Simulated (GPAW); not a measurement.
Input of the run:

run.py:
```python
from ase.dft.bandgap import bandgap
from ase.io import read, write
from ase.units import GPa
from gpaw import GPAW, PW, setup_paths

setup_paths.insert(0, '.')

atoms = read('POSCAR')

calc = GPAW(mode=PW(800),
            xc='PBEsol',
            kpts={'size': (4, 4, 5), 'gamma': True},
            occupations={'name': 'fermi-dirac', 'width': 0.05},
            nbands=55,
            convergence={'density': 1e-05, 'energy': 1e-05},
            maxiter=150,
            txt='gpaw.txt')
atoms.calc = calc
energy = atoms.get_potential_energy()
forces = atoms.get_forces()
stress = atoms.get_stress()
calc.write('gs.gpw')
write('result.traj', atoms)
print(f'Energy: {energy:.6f} eV')
print('Forces (eV/A):')
print(forces.round(4))
print('Stress (GPa):', (stress / GPa).round(3))
print('Fermi level:', round(calc.get_fermi_level(), 4), 'eV')
print(f'Gap: {bandgap(calc)[0]:.4f} eV, direct: {bandgap(calc, direct=True)[0]:.4f} eV')

path = atoms.cell.bandpath('GXMGZRAZ,XR,MA', npoints=80, eps=1e-4)
bs_calc = calc.fixed_density(kpts=path, symmetry='off', nbands=81,
                             convergence={'bands': 'CBM+6.0', 'eigenstates': 1e-6}, txt='bands.txt')
bs = bs_calc.band_structure()
bs.write('bs.json')
print(f'Gap on the path: {bandgap(bs_calc)[0]:.4f} eV')
```

POSCAR:
```
WO3
1.0
    5.3031000000      0.0000000000      0.0000000000
    0.0000000000      5.3031000000      0.0000000000
    0.0000000000      0.0000000000      3.9348000000
W O
2 6
Direct
    0.0000000000      0.5000000000      0.0664000000
    0.5000000000      0.0000000000      0.9336000000
    0.0000000000      0.5000000000      0.5060000000
    0.5000000000      0.0000000000      0.4940000000
    0.2500000000      0.2500000000      0.0000000000
    0.7500000000      0.2500000000      0.0000000000
    0.7500000000      0.7500000000      0.0000000000
    0.2500000000      0.7500000000      0.0000000000
```

System: WO3, space group P4/nmm (No. 129), 8 atoms in the cell.

Computed with GPAW 26.7.0: PBEsol, PAW data sets generated in the run's folder for this functional, no spin polarisation, no spin-orbit coupling, 4×4×5 k mesh, 800 eV cutoff.

What does the calculation give for the electronic structure? The path is Γ–X–M–Γ–Z–R–A–Z|X–R|M–A.

The bands leave a gap. The gap along this path is 0.52 eV, from the valence-band top at Z to the conduction-band bottom at Γ; the smallest direct gap, at Γ, is only slightly larger at 0.53 eV. At Z the lowest conduction band lies only 0.02 eV higher. At Γ the top valence band lies only 0.01 eV lower. The top valence level at Z is a single band, not degenerate (spin aside). The top valence band spans 1.5 eV and the lowest conduction band 3.4 eV. The direct gaps are 4.30 eV at A, 3.18 eV at M and 3.95 eV at X.

The cell was measured hot, at 1200 K. Spin-orbit coupling is left out, which matters for W. LDA, GGA and most meta-GGA functionals understate gaps. The usual form of WO3 is monoclinic.

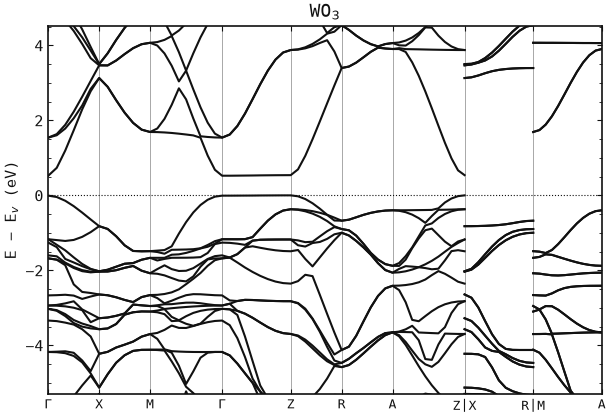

Band structure. Energies are counted from the top of the valence band.

The PBEsol band structure behind this (8 atoms in its input) needed 6.4 min on one thread of Arm Neoverse V2. The host was shared with other jobs.
